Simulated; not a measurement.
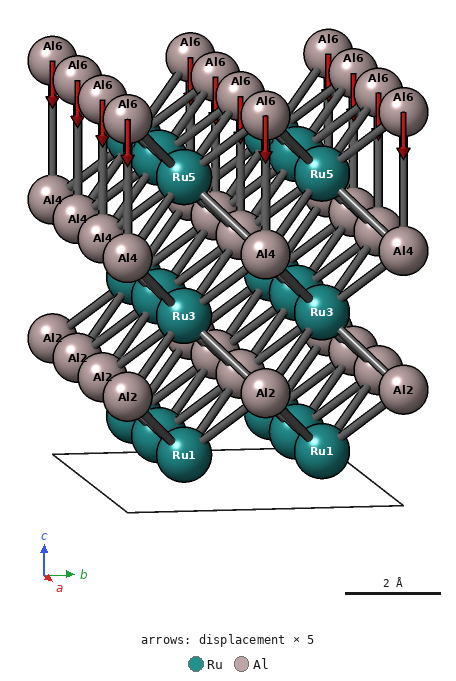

This is a constrained relaxation of a slab of composition AlRu (cut from the Pm-3m phase). The starting structure is drawn; red arrows show the displacements, 5 times their true length.

The picture is a ball-and-stick view of the 3 × 2 repeat of the cell, outlined in the plane, without the vacuum, seen slightly off an axis.

Case: clean slab, lower half held. The slab is the (1 0 0) face of AlRu. 3 atoms are held fixed.

Theory: DFT PBEsol, scalar-relativistic, plane waves, PAW. Settings: plane-wave cutoff 420 eV; k-point mesh 10 × 10 × 1; occupations gaussian; smearing width 0.1 eV; no spin polarisation; dipole correction; atoms relaxed in a fixed cell; force threshold 0.03 eV/Å; at most 70 steps.

**Which element moves most?**

Aluminium: up to 0.21 Å, against 0.02 Å for ruthenium.

**What did the optimiser do to the structure, and how much energy did it gain?**

Over 3 accepted moves (4 points after the start) the energy falls by 0.183 eV per cell of the calculation. Largest force component left free by the constraints: 1.4 eV/Å at the start, 0.014 eV/Å at the end. 1 step only repeated the SCF at the same geometry. Al6 moves most: 0.21 Å along the normal (−c). By element the largest moves are Al 0.21 Å, Ru 0.02 Å. The cell doesn't change. Near-neighbour distances that change, for instance: Al4–Al6 2.976 → 2.788 Å, Ru5–Al6 2.578 → 2.451 Å, Al4–Ru5 2.578 → 2.603 Å, Ru3–Al4 2.578 → 2.566 Å. Bond angles that change, for instance: Ru5–Al6–Ru5 109.5° → 118.4°, Ru5–Al6–Ru5 70.5° → 74.8°.

A run of the PBEsol relaxation behind this (6 atoms in its input) took 3.7 min of wall time on one thread of Intel Xeon at 2.5 GHz (Skylake/Cascade Lake), with a peak memory of 0.47 GiB. Launch command: `dft run input.yaml --threads 1 --pin off --max-ram 2560MiB --backend cpu --events-out ev --progress --plain --runs-dir out`. The host was shared, and the program was a development build.
